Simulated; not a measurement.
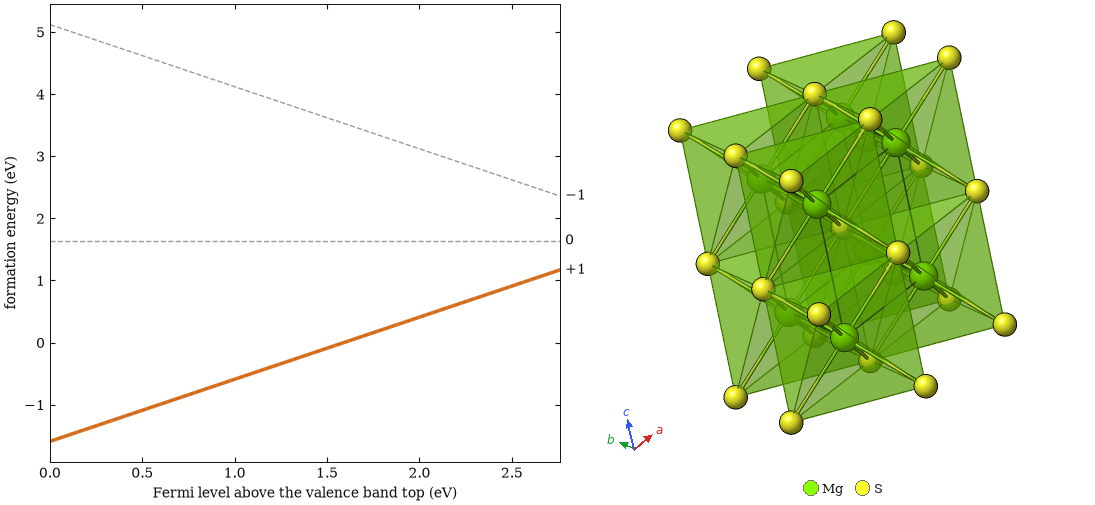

The plot gives the computed formation energy of each charge state against the Fermi level for substitution (removed S, added Cl) in MgS. The thick line follows the lowest charge state; the axis spans the host's computed gap. The cell is drawn beside the plot.

Cell as given: a = 3.698 Å, b = 3.698 Å, c = 3.698 Å, α = 60.00°, β = 60.00°, γ = 60.00°; 2 atoms.

How it was computed, with an electronic-structure code: charge states of a point defect in a periodic supercell, each relaxed, energies over the elements' standard states with the Fermi level at the host's valence band top, point-charge and potential alignment terms added, no band filling term, levels over that top; plane waves with PAW datasets; energies extrapolated to zero smearing. Level: PBE, allowed.

- host atoms in supercell: 32
- wave cutoff: 420 eV
- k mesh: 2×2×2
- occupations: Gaussian
- smearing width: 0.01 eV
- k shift: (0.5, 0.5, 0.5) (mesh steps)
- start displacement: 0 Å
- defect kind: substitution
- removed element: S
- added element: Cl
- defect place: (0.5, 0.5, 0.5) (fraction of the host cell vector)
- host gap: 2.758 eV
- static dielectric xx yy zz: (16.36, 16.36, 16.36)

At which Fermi levels does the stable charge change?

Answer. Of the charges run, +1 is the lowest at every Fermi level in the gap, so no transition level between them lies inside it.

Which charge is stable in p-type, intrinsic and n-type conditions?

Answer. Of the charges run, the lowest is +1 at the valence band top, +1 at mid-gap and +1 at the conduction band bottom, 2.76 eV higher.

What is the formation energy at mid-gap?

Answer. With the Fermi level at mid-gap the formation energy is −0.2 eV against the elements' standard states.

Limits of the calculation: charged cell in a neutralising background; coarse k mesh; fractional moment from partly filled bands; narrow smearing for a metal; potential alignment in doubt; small supercell; symmetry that the supercell leaves at the site kept.

Wall times with 32 atoms in the input: PBE single point, 6.3 s on 4 threads of Arm Neoverse V1; PBE relaxation (3 runs), 8.7 to 37 s each on 4 threads of Intel Xeon Platinum 8488C (Sapphire Rapids). Launch command: `dft run input.yaml --threads 4 --pin off --max-ram 6144MiB --backend cpu --events-out ev --progress --plain --runs-dir out`. The times give a sense of scale, and aren't a controlled comparison. The machines were shared with other jobs. The program was a development build.
